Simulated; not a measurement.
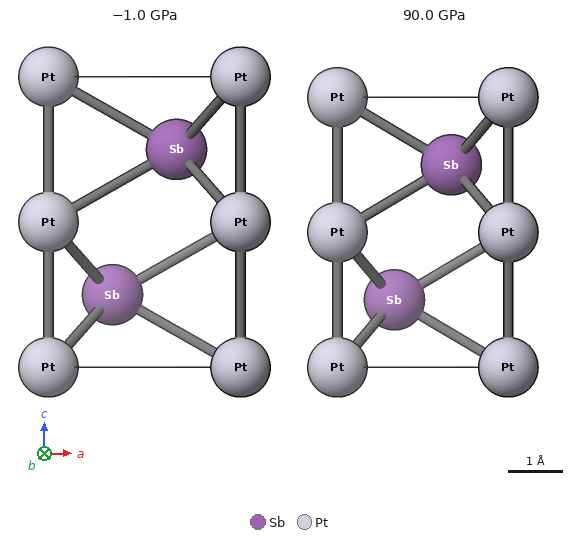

A crystal of SbPt (set up in P6_3/mmc), relaxed (cell and atoms) at several target pressures. The picture shows the first and the last member. Style: ball-and-stick. Shown: the cell of the calculation, along the b axis.

Computed with an electronic-structure code: DFT PBEsol, scalar-relativistic, plane waves, PAW. (plane-wave cutoff 420 eV; k-point mesh 12 × 12 × 8; occupations gaussian; smearing width 0.1 eV; no spin polarisation; cell and atoms relaxed; force threshold 0.008 eV/Å)

```csv
pressure (GPa),volume (Å³/atom),a (Å),c (Å)
−1.0,20.744,4.182,5.479
0.0,20.596,4.171,5.468
1.0,?,?,?
4.0,20.049,4.128,5.434
12.0,19.184,4.060,5.374
25.0,18.118,3.973,5.300
50.0,16.704,3.850,5.205
90.0,15.262,3.721,5.091
```

Estimate the missing row from the others, and compare with the calculation.

Answer. Murnaghan's form V = V₀(1 + B′P/B₀)^(−1/B′), with V₀ = 20.596 Å³ from the row at zero pressure, fits the other rows with B₀ = 145 GPa and B′ = 4.41 (largest miss 0.018 Å³). At 1.0 GPa it gives 20.596 × (1 + 4.41 × 1.0/145)^(−1/4.41) = 20.457 Å³ per atom. The calculation gives 20.452 Å³/atom (a = 4.160 Å, c = 5.459 Å). The estimate is 0.005 Å³/atom too high. From the first member to the last: Pt–Sb 2.776 → 2.497 Å, Pt–Pt 2.739 → 2.546 Å.

The whole series:

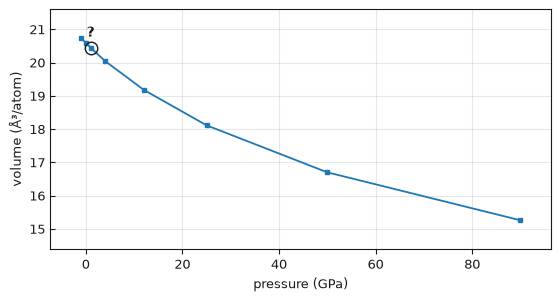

Each member starts from this one structure; whether another phase lies lower wasn't checked.

Run times: 8 of the runs behind this (inputs of 4 atoms) took 56 to 81 s of wall time each (median 63 s), on one thread of Arm Neoverse V1. Of these: PBEsol cell relaxation, 81 s. Launch command: `dft run input.yaml --threads 1 --pin off --max-ram 2560MiB --backend cpu --events-out ev --progress --plain --runs-dir out`. The hosts were shared, so the times are rough. The program was a development build.
